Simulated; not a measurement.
## Nudged elastic band of C28H (part 1 of 3)

The run: nudged elastic band of C28H (defect cell, 29 atoms in the cell). Method and program: DFT PBE, scalar-relativistic, plane waves, PAW, no spin polarisation.

The structure derives from a Materials Project entry. It belongs to a series of runs on one base structure; here: climbing-image band for the jump of H by 2.02 A. Figures and captions count atoms from 1; the log counts them from 0 in places.

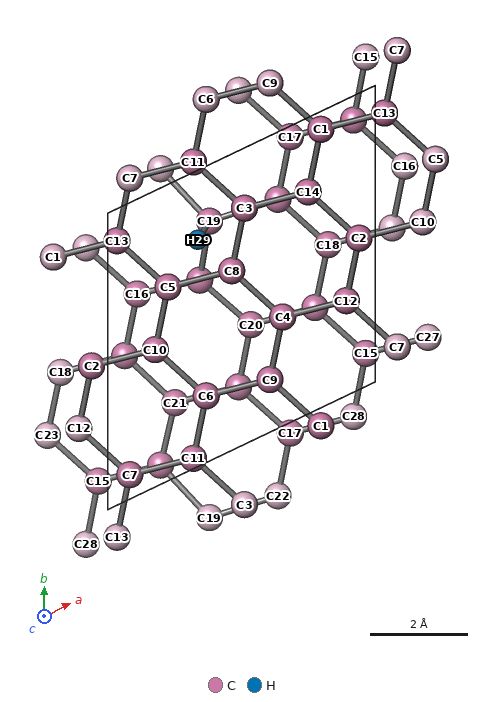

Fig. 1: The starting structure (ball-and-stick view of the cell of the calculation, along the c axis; neighbours outside the cell are drawn fainter; atoms are numbered from 1 in the order of the input).

Summary:

```csv
quantity,value
outcome,converged
"highest image above the start",0.779 eV
"highest image above the end",0.779 eV
electrons treated,113
hardware,"4 threads of AMD EPYC (Zen 3), 16 GiB of memory available, shared host"
wall time,40 min (CPU time 1.7 h)
peak memory,4 GiB
```

Notes:

The order of the saddle point was not checked.

Input file:
```yaml
crystal:
  lattice:
    - [-4.9330325621, -4.2721315165, 0.0]
    - [1.2332581405, -6.4081972747, 0.0]
    - [-1.2332581405, -3.5601095971, 8.5756696909]
  atoms:
    - { symbol: C, position: [0.7966801061, 0.9396143556, 0.752730583] }
    - { symbol: C, position: [0.9395359674, 0.5109832462, 0.7527575241] }
    - { symbol: C, position: [0.5110457766, 0.7967162978, 0.7527313009] }
    - { symbol: C, position: [0.6538972697, 0.3681052631, 0.7527564872] }
    - { symbol: C, position: [0.2254087246, 0.6539724003, 0.7523884231] }
    - { symbol: C, position: [0.3681504582, 0.2252444672, 0.7527333734] }
    - { symbol: C, position: [0.0824165216, 0.0824649854, 0.7527567177] }
    - { symbol: C, position: [0.4635350506, 0.6062480793, 0.7526275151] }
    - { symbol: C, position: [0.6062355036, 0.1776825075, 0.752724133] }
    - { symbol: C, position: [0.1776809888, 0.4633297462, 0.752628903] }
    - { symbol: C, position: [0.3205353123, 0.0348023589, 0.7527241647] }
    - { symbol: C, position: [0.8919376193, 0.3205057129, 0.7527928811] }
    - { symbol: C, position: [0.0347647509, 0.8920998193, 0.7526307521] }
    - { symbol: C, position: [0.7491128647, 0.7491004258, 0.7527239428] }
    - { symbol: C, position: [0.9645459861, 0.1114228624, 0.2432241792] }
    - { symbol: C, position: [0.1100222579, 0.680153878, 0.2405073006] }
    - { symbol: C, position: [0.6824415101, 0.9641010154, 0.2432275889] }
    - { symbol: C, position: [0.8236303243, 0.5390087162, 0.2404979324] }
    - { symbol: C, position: [0.3803081831, 0.8092940087, 0.2843943152] }
    - { symbol: C, position: [0.5351127994, 0.3935256189, 0.2432295338] }
    - { symbol: C, position: [0.2511774198, 0.2526065535, 0.2405017576] }
    - { symbol: C, position: [0.6362349902, 0.772727755, 0.2481917038] }
    - { symbol: C, position: [0.7746121868, 0.3478156715, 0.2426034741] }
    - { symbol: C, position: [0.3437347101, 0.6261411832, 0.2482039275] }
    - { symbol: C, position: [0.4892742596, 0.2035942267, 0.2426106208] }
    - { symbol: C, position: [0.0633184888, 0.4922945788, 0.2353848545] }
    - { symbol: C, position: [0.1971598715, 0.0652127747, 0.2481926257] }
    - { symbol: C, position: [0.9188384512, 0.9182576963, 0.2425997867] }
    - { symbol: H, position: [0.3364689762, 0.7653806223, 0.416121309] }
basis:
  ecutwfc: 420
  xc_grid: 2
kpoints:
  mp_grid: { grid: [4, 4, 4], shift: [0.0, 0.0, 0.0] }
hamiltonian:
  xc: pbe
scf:
  occupations: { method: gaussian, width: 0.1 }
output:
  forces: true
neb:
  images: 5
  f_tol: 0.05
  max_iterations: 70
  order_check: false
  final_atoms:
    - { symbol: C, position: [0.7909979222, 0.9366815112, 0.7646151455] }
    - { symbol: C, position: [0.9354791071, 0.5107257404, 0.7573893792] }
    - { symbol: C, position: [0.5105652719, 0.8028401285, 0.7518073743] }
    - { symbol: C, position: [0.6571544489, 0.3637650098, 0.7518082962] }
    - { symbol: C, position: [0.2180798208, 0.6562652899, 0.7517960725] }
    - { symbol: C, position: [0.3650313324, 0.2253878132, 0.7573965259] }
    - { symbol: C, position: [0.0796959342, 0.0811615488, 0.7574002133] }
    - { symbol: C, position: [0.4739965069, 0.6196918169, 0.7156056848] }
    - { symbol: C, position: [0.6031369728, 0.1763696757, 0.7595020676] }
    - { symbol: C, position: [0.1718679521, 0.4648872006, 0.7567704662] }
    - { symbol: C, position: [0.3191930277, 0.0354540139, 0.7567758208] }
    - { symbol: C, position: [0.8897701143, 0.3175584899, 0.7567724111] }
    - { symbol: C, position: [0.0306834365, 0.8899777421, 0.7594926994] }
    - { symbol: C, position: [0.7442857309, 0.7488225802, 0.7594982424] }
    - { symbol: C, position: [0.9652362132, 0.1080623807, 0.2472071189] }
    - { symbol: C, position: [0.1080618359, 0.6794646877, 0.2472758353] }
    - { symbol: C, position: [0.6794953223, 0.9652352491, 0.2473692479] }
    - { symbol: C, position: [0.822410645, 0.5364649494, 0.2473724849] }
    - { symbol: C, position: [0.393639638, 0.8223190112, 0.247371097] }
    - { symbol: C, position: [0.5366421441, 0.3937644964, 0.247275867] }
    - { symbol: C, position: [0.2509372334, 0.2508871353, 0.2472760572] }
    - { symbol: C, position: [0.631769548, 0.7745912754, 0.2476115769] }
    - { symbol: C, position: [0.77475902, 0.3461027303, 0.2472435128] }
    - { symbol: C, position: [0.3461282987, 0.6318495418, 0.2472666266] }
    - { symbol: C, position: [0.4890250447, 0.2033198939, 0.247269417] }
    - { symbol: C, position: [0.0604933754, 0.4889542234, 0.2472686991] }
    - { symbol: C, position: [0.2032767378, 0.0604640326, 0.2472424759] }
    - { symbol: C, position: [0.9176382247, 0.9175834784, 0.2472432823] }
    - { symbol: H, position: [0.5179709075, 0.6635310238, 0.583878691] }
```

Command:
```bash
dft run input.yaml --threads 4 --pin off --max-ram 8192MiB --backend cpu --events-out ev --progress --plain --runs-dir out
```

Log:
```
Warning: neb: disabling space-group detection — the band's intermediate images generally break the endpoint symmetry, so no spatial operation reduces the k-mesh or symmetrises the density, except that a semilocal band can use its path's symmetry ahead of convergence; time reversal is kept, so that k and −k are solved as one point where they differ and the mesh holds both, and exact exchange and, on two spinor components, a DFT+U term hold to it where the run has them: on two components no moment then forms, and a state that bears one, which a typed moment (crystal.atoms[].spin; refused beside efield: under a hybrid functional) reaches, can lie lower, under hf by electronvolts; crystal.symmetry.detect: false (a key that needs symmetry detection or time reversal refuses this as the deck is read) with time_reversal: false beside it drops time reversal too
Engine: dft, x86_64-unknown-linux-gnu
Pseudopotentials: kind: paw
Pseudopotential: C, paw, valence charge 4, recommended cutoff 420 eV (normal), C.paw
Pseudopotential: H, paw, valence charge 1, recommended cutoff 420 eV (normal), H.paw
Functional definition: PBE
  parameter kappa = 0.804
  parameter beta = 0.06672455060314922
  exchange = pbe_x(kappa = kappa, mu = beta*pi^2/3)
  correlation = pbe_c(beta = beta)
parallel-image band execution: 4 concurrent image workers
NEB image 0
Crystal: 29 atoms, lattice volume = 316.275 Å³
Basis set: ecut = 420 eV, 6125 PW (Γ), exchange–correlation on 90×90×128 points (8 copies of the dense FFT grid, shifted against one another)
Bands: 86, of which v1, the nominal top of the filled ones, is band 57 counted from 1 (56 counted from 0)
Symmetry: 1 space group operations
k-points: 36 of 64 (time reversal used)
Non-local potential: C, projectors of the file, l = 0: 2, l = 1: 2, l = 2: 1
Non-local potential: H, projectors of the file, l = 0: 2, l = 1: 1
PAW form: soft (Blöchl's): semilocal exchange-correlation on the pseudo side does not see the compensation charge
PAW one-centre angular grid: C, 110 points (default); XC on 64 Gauss nodes
PAW one-centre angular grid: H, 110 points (default); XC on 64 Gauss nodes
Initial density: superposition of atomic densities (neutral atoms: chi_scale 0, normalization atom), corrected by the library's trained network
Initial wavefunctions: pseudopotential atomic-orbital guess
Functional: x = pbe(κ = 0.804, μ = 0.2195149727645171), c = pbe(β = 0.06672455060314922)
SCF iter   1: F=—  HF=-7040.795187 eV  |F-HF|=—  |Δ(HF+E_count)|=         —  Δρ=4.87e-3  dr2=1.47e-1  ethr=1.77e-3  ⟨swp⟩=11.7  Hψ=20386  notcnv=0  defer=309
preconditioner: auto → LDOS  [insulator: Δε(μ)=0.167 eV  Ē_g=15.228 eV  σ=0.100 eV  W_gap=0.75  n_scr=72 (ndim 8)  ℏωp=22.2 eV  f_vac=0.224  D(μ)=5.31/eV (n_scr^D=28)  ε∞_Penn≈3.1  β→1.0]
SCF iter   2: F=—  HF=-7040.778556 eV  |F-HF|=—  |Δ(HF+E_count)|=   1.66e-2  Δρ=3.02e-3  dr2=3.90e-2  ethr=1.30e-4  ⟨swp⟩=2.2  Hψ=5490  notcnv=0  defer=796
SCF iter   3: F=—  HF=-7040.776515 eV  |F-HF|=—  |Δ(HF+E_count)|=   2.04e-3  Δρ=2.03e-3  dr2=3.09e-2  ethr=3.45e-5  ⟨swp⟩=2.0  Hψ=4143  notcnv=0  defer=796
SCF iter   4: F=—  HF=-7040.771908 eV  |F-HF|=—  |Δ(HF+E_count)|=   4.61e-3  Δρ=1.28e-3  dr2=1.11e-2  ethr=2.73e-5  ⟨swp⟩=2.0  Hψ=3813  notcnv=0  defer=796
SCF iter   5: F=—  HF=-7040.770294 eV  |F-HF|=—  |Δ(HF+E_count)|=   1.61e-3  Δρ=8.84e-4  dr2=4.12e-3  ethr=9.79e-6  ⟨swp⟩=2.0  Hψ=3528  notcnv=0  defer=796
SCF iter   6: F=—  HF=-7040.769533 eV  |F-HF|=—  |Δ(HF+E_count)|=   7.61e-4  Δρ=5.15e-4  dr2=1.19e-3  ethr=3.64e-6  ⟨swp⟩=3.0  Hψ=4132  notcnv=0  defer=796
SCF iter   7: F=—  HF=-7040.769328 eV  |F-HF|=—  |Δ(HF+E_count)|=   2.05e-4  Δρ=2.35e-4  dr2=2.06e-4  ethr=1.05e-6  ⟨swp⟩=2.0  Hψ=3234  notcnv=0  defer=796
SCF iter   8: F=—  HF=-7040.769320 eV  |F-HF|=—  |Δ(HF+E_count)|=   7.99e-6  Δρ=1.57e-4  dr2=1.34e-4  ethr=1.82e-7  ⟨swp⟩=2.0  Hψ=3867  notcnv=0  defer=794
SCF iter   9: F=—  HF=-7040.769300 eV  |F-HF|=—  |Δ(HF+E_count)|=   2.00e-5  Δρ=9.03e-5  dr2=3.42e-5  ethr=1.18e-7  ⟨swp⟩=2.0  Hψ=3789  notcnv=0  defer=794
SCF iter  10: F=—  HF=-7040.769069 eV  |F-HF|=—  |Δ(HF+E_count)|=   2.31e-4  Δρ=6.30e-5  dr2=1.63e-5  ethr=3.03e-8  ⟨swp⟩=2.0  Hψ=4115  notcnv=0  defer=744
SCF iter  11: F=—  HF=-7040.769066 eV  |F-HF|=—  |Δ(HF+E_count)|=   2.36e-6  Δρ=4.19e-5  dr2=7.49e-6  ethr=1.44e-8  ⟨swp⟩=2.1  Hψ=3433  notcnv=0  defer=744
SCF iter  12: F=—  HF=-7040.769065 eV  |F-HF|=—  |Δ(HF+E_count)|=   1.53e-6  Δρ=2.42e-5  dr2=1.99e-6  ethr=6.63e-9  ⟨swp⟩=2.0  Hψ=3663  notcnv=0  defer=744
SCF iter  13: F=—  HF=-7040.769065 eV  |F-HF|=—  |Δ(HF+E_count)|=   1.71e-7  Δρ=1.40e-5  dr2=6.24e-7  ethr=1.76e-9  ⟨swp⟩=2.0  Hψ=4161  notcnv=0  defer=744
SCF iter  14: F=—  HF=-7040.769065 eV  |F-HF|=—  |Δ(HF+E_count)|=   6.19e-8  Δρ=5.93e-6  dr2=1.47e-7  ethr=5.52e-10  ⟨swp⟩=2.0  Hψ=4142  notcnv=0  defer=744
SCF iter  15: F=-7040.769065 eV  HF=-7040.769065 eV  |F-HF|=2.11e-8  |Δ(HF+E_count)|=   7.39e-9  Δρ=3.38e-6  dr2=4.84e-8  ethr=8.85e-11  ⟨swp⟩=4.2  Hψ=8850  notcnv=0
SCF 1 converged in 15 iterations: F = -7040.769065 eV  dr2 = 4.84e-8
  greatest PAW one-centre occupation: 0.674 electrons in one spin orbital (limit 2), on the C atom at site 15 (counted from 0), in its partial waves of l = 0
NSCF: frozen V_eff on 36 k-points
NEB image 6
SCF iter   1: F=—  HF=-7040.794924 eV  |F-HF|=—  |Δ(HF+E_count)|=         —  Δρ=4.86e-3  dr2=1.47e-1  ethr=1.77e-3  ⟨swp⟩=11.8  Hψ=20251  notcnv=0  defer=316
SCF iter   2: F=—  HF=-7040.778422 eV  |F-HF|=—  |Δ(HF+E_count)|=   1.65e-2  Δρ=2.99e-3  dr2=3.86e-2  ethr=1.30e-4  ⟨swp⟩=2.2  Hψ=5470  notcnv=0  defer=796
SCF iter   3: F=—  HF=-7040.776591 eV  |F-HF|=—  |Δ(HF+E_count)|=   1.83e-3  Δρ=2.04e-3  dr2=3.12e-2  ethr=3.42e-5  ⟨swp⟩=2.0  Hψ=4137  notcnv=0  defer=796
SCF iter   4: F=—  HF=-7040.771872 eV  |F-HF|=—  |Δ(HF+E_count)|=   4.72e-3  Δρ=1.28e-3  dr2=1.10e-2  ethr=2.76e-5  ⟨swp⟩=2.0  Hψ=3813  notcnv=0  defer=796
SCF iter   5: F=—  HF=-7040.770279 eV  |F-HF|=—  |Δ(HF+E_count)|=   1.59e-3  Δρ=8.81e-4  dr2=4.05e-3  ethr=9.70e-6  ⟨swp⟩=2.0  Hψ=3528  notcnv=0  defer=796
SCF iter   6: F=—  HF=-7040.769531 eV  |F-HF|=—  |Δ(HF+E_count)|=   7.48e-4  Δρ=5.13e-4  dr2=1.17e-3  ethr=3.59e-6  ⟨swp⟩=3.0  Hψ=4128  notcnv=0  defer=796
SCF iter   7: F=—  HF=-7040.769327 eV  |F-HF|=—  |Δ(HF+E_count)|=   2.04e-4  Δρ=2.34e-4  dr2=2.05e-4  ethr=1.04e-6  ⟨swp⟩=2.0  Hψ=3234  notcnv=0  defer=796
SCF iter   8: F=—  HF=-7040.769318 eV  |F-HF|=—  |Δ(HF+E_count)|=   9.59e-6  Δρ=1.58e-4  dr2=1.37e-4  ethr=1.82e-7  ⟨swp⟩=2.0  Hψ=3882  notcnv=0  defer=795
SCF iter   9: F=—  HF=-7040.769292 eV  |F-HF|=—  |Δ(HF+E_count)|=   2.53e-5  Δρ=9.01e-5  dr2=3.39e-5  ethr=1.21e-7  ⟨swp⟩=2.0  Hψ=3804  notcnv=0  defer=795
SCF iter  10: F=—  HF=-7040.769069 eV  |F-HF|=—  |Δ(HF+E_count)|=   2.24e-4  Δρ=6.26e-5  dr2=1.61e-5  ethr=3.00e-8  ⟨swp⟩=2.0  Hψ=4115  notcnv=0  defer=741
SCF iter  11: F=—  HF=-7040.769066 eV  |F-HF|=—  |Δ(HF+E_count)|=   2.33e-6  Δρ=4.19e-5  dr2=7.45e-6  ethr=1.43e-8  ⟨swp⟩=2.1  Hψ=3433  notcnv=0  defer=741
SCF iter  12: F=—  HF=-7040.769065 eV  |F-HF|=—  |Δ(HF+E_count)|=   1.53e-6  Δρ=2.41e-5  dr2=1.98e-6  ethr=6.59e-9  ⟨swp⟩=2.0  Hψ=3623  notcnv=0  defer=741
SCF iter  13: F=—  HF=-7040.769065 eV  |F-HF|=—  |Δ(HF+E_count)|=   1.64e-7  Δρ=1.39e-5  dr2=6.12e-7  ethr=1.75e-9  ⟨swp⟩=2.0  Hψ=4186  notcnv=0  defer=741
SCF iter  14: F=—  HF=-7040.769065 eV  |F-HF|=—  |Δ(HF+E_count)|=   6.37e-8  Δρ=5.80e-6  dr2=1.40e-7  ethr=5.42e-10  ⟨swp⟩=2.0  Hψ=4159  notcnv=0  defer=741
SCF iter  15: F=-7040.769065 eV  HF=-7040.769065 eV  |F-HF|=2.16e-8  |Δ(HF+E_count)|=   5.86e-9  Δρ=3.33e-6  dr2=4.78e-8  ethr=8.85e-11  ⟨swp⟩=4.2  Hψ=8847  notcnv=0
SCF 2 converged in 15 iterations: F = -7040.769065 eV  dr2 = 4.78e-8
[... from here on the iterations of each SCF are left out, up to the last one ...]
NSCF: frozen V_eff on 36 k-points
NEB end point (image 0): max|allowed force component| = 1.966e-3 eV/Å (the criterion of neb.relax_end_points is 1.000e-2)
NEB end point (image 6): max|allowed force component| = 2.249e-3 eV/Å (the criterion of neb.relax_end_points is 1.000e-2)
NEB image 1
preconditioner: auto → LDOS  [metal: Δε(μ)=0.006 eV  Ē_g=15.163 eV  σ=0.100 eV  W_gap=0.04  n_scr=72 (ndim 8)  ℏωp=22.2 eV  f_vac=0.219  D(μ)=5.29/eV (n_scr^D=28)  β→1.0]
SCF 3 converged in 19 iterations: F = -7040.103773 eV  dr2 = 6.21e-8
NEB image 2
preconditioner: auto → LDOS  [metal: Δε(μ)=0.056 eV  Ē_g=15.129 eV  σ=0.100 eV  W_gap=0.31  n_scr=72 (ndim 8)  ℏωp=22.2 eV  f_vac=0.212  D(μ)=3.75/eV (n_scr^D=14)  β→1.0]
SCF 4 converged in 13 iterations: F = -7039.371330 eV  dr2 = 3.63e-8
NEB image 3
preconditioner: auto → LDOS  [metal: Δε(μ)=0.053 eV  Ē_g=15.098 eV  σ=0.100 eV  W_gap=0.28  n_scr=72 (ndim 8)  ℏωp=22.2 eV  f_vac=0.203  D(μ)=4.68/eV (n_scr^D=22)  β→1.0]
SCF 5 converged in 11 iterations: F = -7039.142135 eV  dr2 = 1.75e-8
NEB image 4
preconditioner: auto → LDOS  [metal: Δε(μ)=0.055 eV  Ē_g=15.129 eV  σ=0.100 eV  W_gap=0.30  n_scr=72 (ndim 8)  ℏωp=22.2 eV  f_vac=0.211  D(μ)=3.70/eV (n_scr^D=14)  β→1.0]
SCF 6 converged in 13 iterations: F = -7039.368893 eV  dr2 = 3.39e-8
NEB image 5
preconditioner: auto → LDOS  [metal: Δε(μ)=0.007 eV  Ē_g=15.163 eV  σ=0.100 eV  W_gap=0.04  n_scr=72 (ndim 8)  ℏωp=22.2 eV  f_vac=0.219  D(μ)=5.29/eV (n_scr^D=28)  β→1.0]
SCF 7 converged in 19 iterations: F = -7040.101990 eV  dr2 = 6.05e-8
NEB iter   1: max|band force component| = 1.662e0 eV/Å  barrier→ = 1.6269 eV  barrier← = 1.6269 eV  Δτ_max = 0.1862 Å  (105 SCF iters)
NEB image 1
Initial density: handed on by an earlier stage of this run
Initial wavefunctions: those handed on with the density
preconditioner: auto → LDOS  [insulator: Δε(μ)=0.131 eV  Ē_g=15.183 eV  σ=0.100 eV  W_gap=0.63  n_scr=72 (ndim 8)  ℏωp=22.2 eV  f_vac=0.225  D(μ)=5.91/eV (n_scr^D=28)  ε∞_Penn≈3.1  β→1.0]
SCF 8 converged in 14 iterations: F = -7040.596699 eV  dr2 = 5.96e-8
NEB image 2
preconditioner: auto → LDOS  [metal: Δε(μ)=0.050 eV  Ē_g=15.179 eV  σ=0.100 eV  W_gap=0.28  n_scr=72 (ndim 8)  ℏωp=22.2 eV  f_vac=0.226  D(μ)=4.12/eV (n_scr^D=22)  β→1.0]
SCF 9 converged in 15 iterations: F = -7039.944297 eV  dr2 = 3.64e-8
NEB image 3
preconditioner: auto → LDOS  [metal: Δε(μ)=0.040 eV  Ē_g=15.142 eV  σ=0.100 eV  W_gap=0.22  n_scr=72 (ndim 8)  ℏωp=22.2 eV  f_vac=0.224  D(μ)=2.90/eV (n_scr^D=14)  β→1.0]
SCF 10 converged in 12 iterations: F = -7039.361342 eV  dr2 = 2.58e-8
NEB image 4
preconditioner: auto → LDOS  [metal: Δε(μ)=0.024 eV  Ē_g=15.176 eV  σ=0.100 eV  W_gap=0.13  n_scr=72 (ndim 8)  ℏωp=22.2 eV  f_vac=0.226  D(μ)=4.28/eV (n_scr^D=22)  β→1.0]
SCF 11 converged in 14 iterations: F = -7039.906664 eV  dr2 = 9.96e-8
NEB image 5
preconditioner: auto → LDOS  [insulator: Δε(μ)=0.129 eV  Ē_g=15.184 eV  σ=0.100 eV  W_gap=0.63  n_scr=72 (ndim 8)  ℏωp=22.2 eV  f_vac=0.225  D(μ)=5.92/eV (n_scr^D=28)  ε∞_Penn≈3.1  β→1.0]
SCF 12 converged in 13 iterations: F = -7040.595422 eV  dr2 = 7.91e-8
NEB iter   2: max|band force component| = 2.328e0 eV/Å  barrier→ = 1.4077 eV  barrier← = 1.4077 eV  Δτ_max = 0.0938 Å  (68 SCF iters)
[... from here on the SCF iterations and repeated set-up lines of each step are left out, up to the last step ...]
NEB image 1
SCF 13 converged in 14 iterations: F = -7040.711330 eV  dr2 = 5.80e-8
NEB image 2
SCF 14 converged in 13 iterations: F = -7040.282188 eV  dr2 = 5.22e-8
NEB image 3
SCF 15 converged in 11 iterations: F = -7039.396463 eV  dr2 = 3.14e-8
NEB image 4
SCF 16 converged in 13 iterations: F = -7040.243547 eV  dr2 = 7.72e-8
NEB image 5
SCF 17 converged in 14 iterations: F = -7040.712326 eV  dr2 = 5.80e-8
NEB iter   3: max|band force component| = 2.296e0 eV/Å  barrier→ = 1.3726 eV  barrier← = 1.3726 eV  Δτ_max = 0.0918 Å  (65 SCF iters)
NEB image 1
SCF 18 converged in 12 iterations: F = -7040.743181 eV  dr2 = 9.40e-8
NEB image 2
SCF 19 converged in 12 iterations: F = -7040.557590 eV  dr2 = 8.19e-8
NEB image 3
SCF 20 converged in 11 iterations: F = -7039.455271 eV  dr2 = 4.06e-8
NEB image 4
SCF 21 converged in 13 iterations: F = -7040.501342 eV  dr2 = 4.02e-8
NEB image 5
SCF 22 converged in 12 iterations: F = -7040.742829 eV  dr2 = 8.61e-8
NEB iter   4: max|band force component| = 1.531e0 eV/Å  barrier→ = 1.3138 eV  barrier← = 1.3138 eV  Δτ_max = 0.1858 Å  (60 SCF iters)
NEB image 1
SCF 23 converged in 13 iterations: F = -7040.749125 eV  dr2 = 5.71e-8
```
